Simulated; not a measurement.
## Electronic structure of LiF in real space

```
CELL_PARAMETERS angstrom
6.19175 -0.00012 0.00075
-3.09598 5.36322 -0.00073
0.00065 -0.00036 4.81057
ATOMIC_POSITIONS crystal
Li 0.16648 0.33183 0.38348
Li 0.33314 0.16516 0.88348
F 0.16648 0.33186 0.99374
F 0.33312 0.16515 0.49374
Li 0.16648 0.83183 0.38349
Li 0.33314 0.66516 0.88348
F 0.16648 0.83186 0.99374
F 0.33312 0.66515 0.49374
Li 0.66648 0.33183 0.38349
Li 0.83314 0.16516 0.88348
F 0.66648 0.33186 0.99375
F 0.83312 0.16515 0.49374
Li 0.66648 0.83183 0.38348
Li 0.83314 0.66516 0.88348
F 0.66648 0.83187 0.99374
F 0.83312 0.66515 0.49374
```

Space group P6₃mc; a structure from a database of computed crystals, not necessarily the ambient phase; started from the database structure prototype, which need not be the ambient phase; changed on purpose from its base cell (shaken).

Method: DFT, PBEsol, plane waves, PAW.

In a PAW calculation such maps are meaningful between the atoms, not at the nuclei.

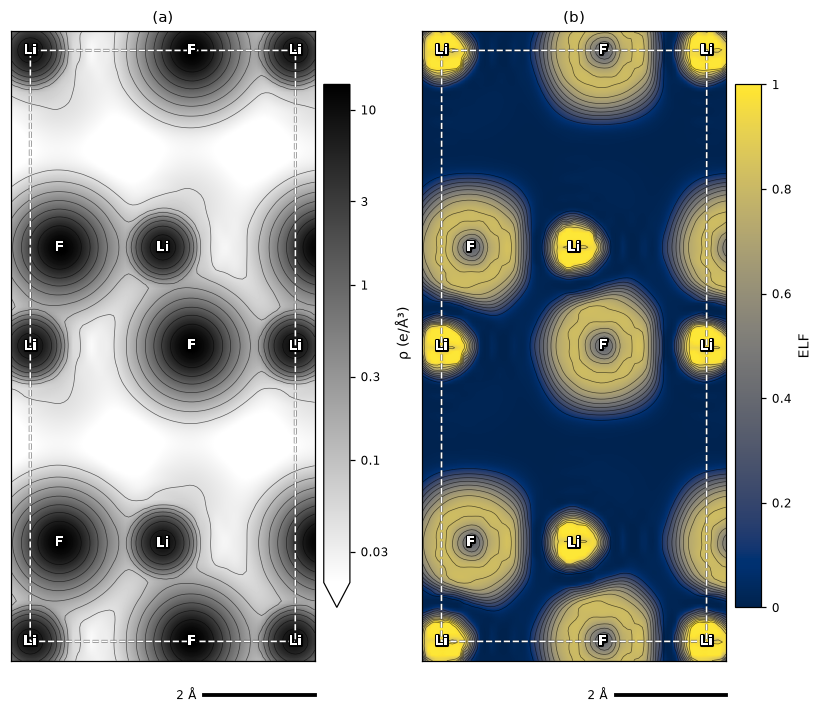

Figure 1. (a) valence pseudo-density; (b) electron localisation function on the (110) plane of the calculation cell.

### What does the map show?

The plane passes through Li and F nuclei.
Li–F (1.86 Å): ρ at the midpoint is about 0.4 e/Å³; the ELF peaks at about 0.85 in the valence shell of F, 0.7 Å from its nucleus, and falls to about 0 next to Li: a largely ionic contact.
Between the atoms the lowest density in this plane is 0.01 e/Å³.
The features right at Li lie inside the PAW spheres, where the map follows smoothed inner orbitals and isn't to be read closely.

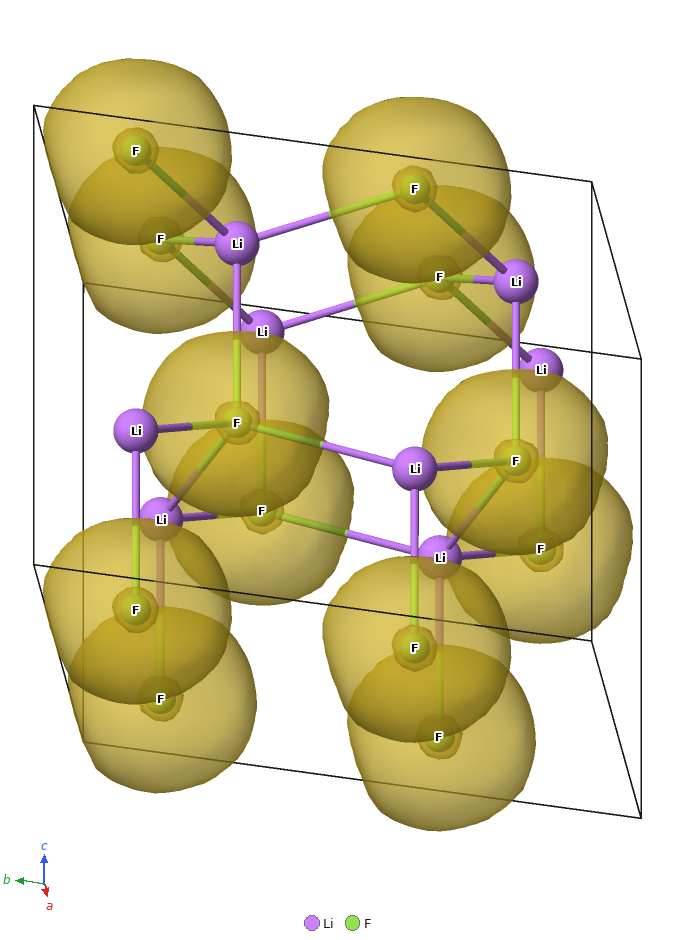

Figure 2. Isosurface of the electron localisation function at 0.6 (yellow), seen at an oblique angle. Core shells and regions of very low density are left out. Sticks mark near contacts.

### Identify the bonds, lone pairs and shells in this picture.

At this value the surface marks out eight regions wrapped around F (the valence shell of each), counted in one cell of 16 atoms. Any copies at cell faces, edges or corners count once.

### Does the calculation give a band gap?

It is gapped, with a Kohn–Sham gap of 7.6 eV on the k-point mesh, an upper bound to the gap of this method.

The PBEsol relaxation behind this (16 atoms in its input) took 2.1 min on one NVIDIA H100 GPU, with 2 threads of AMD EPYC 7R13 (Zen 3). The host was shared with other jobs. The program was a development build.
